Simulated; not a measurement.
```
Sb Sn
1.0
     4.30683    0.00000    0.00000
    -2.15341    3.72982    0.00000
     0.00000    0.00000   10.72124
Sb Sn
3 3
Direct
  0.33333 0.66667 0.16667
  0.00000 0.00000 0.50000
  0.66667 0.33333 0.83333
  0.00000 0.00000 0.00000
  0.66667 0.33333 0.33333
  0.33333 0.66667 0.66667
```

Space group R-3m.

All numbers below come from an electronic-structure code, Kohn-Sham DFT of a periodic cell, revPBE0, built-in PAW.

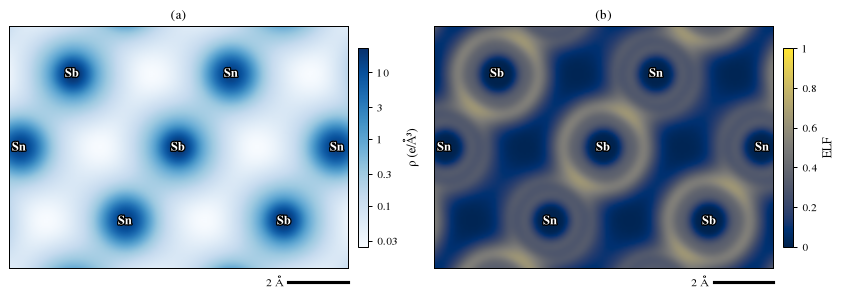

SnSb. (a) valence charge density (pseudo); (b) ELF on the (110) plane of the conventional cell.

**What does the map show?**

The section cuts through Sb and Sn sites.
Sn–Sb (3.06 Å): the density is about 0.26 e/Å³ at the midpoint; the ELF peaks at about 0.65 between the atoms.
Between the atoms the lowest density in this plane is 0.02 e/Å³.

Run time: the revPBE0 single point behind this (2 atoms in its input) took 19 s of wall time on 2 threads of Arm Neoverse V1, with a peak memory of 0.84 GiB. The host was shared, so the time is rough. The program was a development build.
